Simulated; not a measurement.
```
CELL_PARAMETERS angstrom
5.97524 0.00000 0.00000
0.00000 5.97524 0.00000
0.00000 0.00000 5.97524
ATOMIC_POSITIONS crystal
Mg 0.00000 0.00000 0.00000
Mg 0.50000 0.50000 0.00000
Mg 0.50000 0.00000 0.50000
Mg 0.00000 0.50000 0.50000
Te 0.50000 0.00000 0.00000
Te 0.00000 0.50000 0.00000
Te 0.00000 0.00000 0.50000
Te 0.50000 0.50000 0.50000
```

Space group Fm-3m; a structure from a database of computed crystals, not necessarily the ambient phase.

Level of theory: DFT PBE, scalar-relativistic, plane waves, PAW.

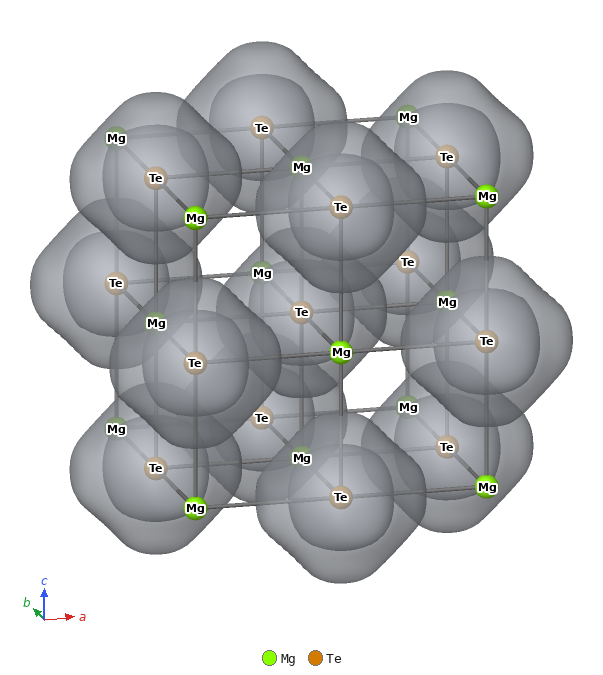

MgTe. Isosurface of the electron localisation function at 0.6 (grey), seen slightly off an axis. Core shells and regions of very low density are left out. Sticks mark near contacts.

### Where are the electrons localised?

The surface consists of four regions wrapped around Te (the valence shell of each), counted in one cell of 8 atoms. Any copies at cell faces, edges or corners count once.

Values along the shortest contacts:
Mg–Te (2.99 Å): the ELF peaks at about 0.80 in the valence shell of Te, 1.4 Å from its nucleus, and is about 0.80 at the midpoint.

Time and hardware: the PBE single point behind this (2 atoms in its input) took 1.8 s (wall time) on 2 threads of Arm Neoverse V1, with a peak memory of 0.4 GiB. The command was `dft run input.yaml --threads 2 --pin off --max-ram 5120MiB --backend cpu --events-out ev --progress --plain --runs-dir out`. The host was shared with other jobs. The program was a development build.
